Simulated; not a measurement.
Here is a crystal structure:

Space group P6_3/mmc (No. 194). a = 3.762 Å, b = 3.762 Å, c = 17.667 Å, α = 90.00°, β = 90.00°, γ = 120.00°
```tsv
atom	site	symmetry	x	y	z
In	4f	3m.	0.3333	0.6667	0.1732
Se	4f	3m.	0.3333	0.6667	0.6042
```

Q: Before looking at a picture, describe the arrangement of atoms.

A: The formula is InSe. Space group: P6_3/mmc (No. 194). Lattice: primitive hexagonal. The cell holds 8 atoms (4 In, 4 Se), Z = 4. Each In atom has three Se and one In in a distorted tetrahedral arrangement (2.49 Å to Se, 2.71 Å to In) around it. Se is linked to three In in a trigonal pyramidal arrangement at 2.49 Å. The contacts within bonding distance build InSe layers parallel to (001).

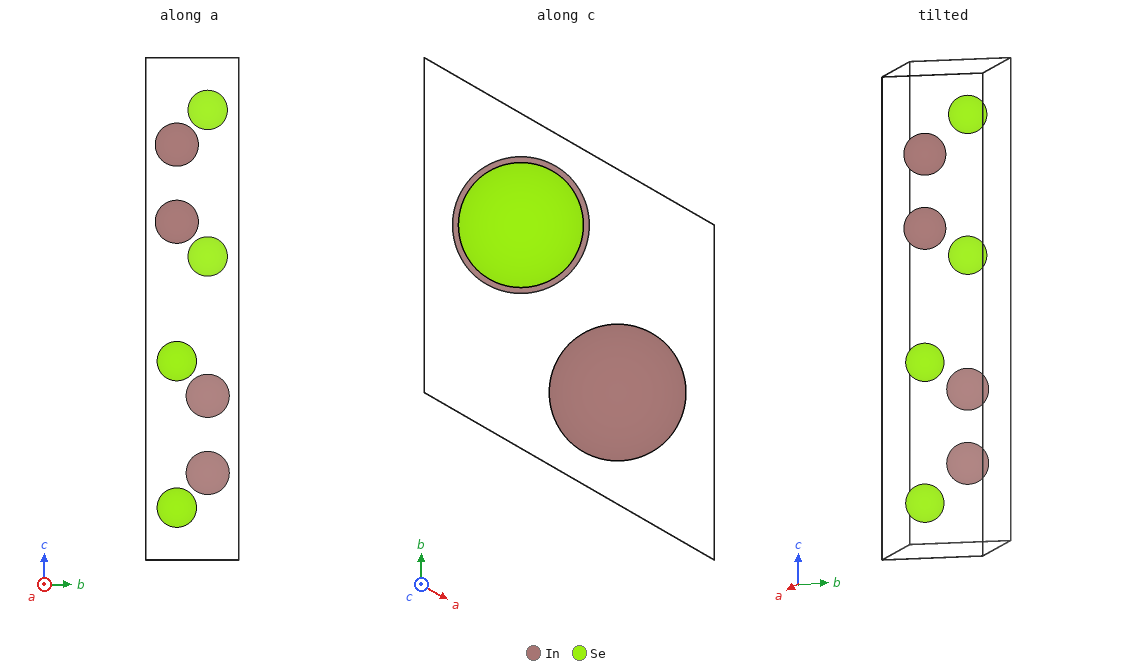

Shown here is a spheres-only view of the crystal, taken along the a axis, along the c axis and slightly off an axis. Lines trace the edges of the conventional unit cell. Colours: indium brown, selenium green.

Starting structure: a structure as deposited in the Crystallography Open Database. The cell was then strained or its atoms displaced on purpose. The program was used for an electronic-structure calculation on it.

At this level of theory the run's own cell isn't at rest (compressed, at 14 GPa and forces up to 2.1 eV/Å), so its distances can differ from those at equilibrium, the more so the softer the solid.

The PBE single point behind this (8 atoms in its input) took 12 s of wall time on 2 threads of Arm Neoverse V2, with a peak memory of 0.76 GiB. Launch command: `dft run input.yaml --threads 2 --pin off --max-ram 5120MiB --backend cpu --events-out ev --progress --plain --runs-dir out`. The host was shared with other jobs. The program was a development build.
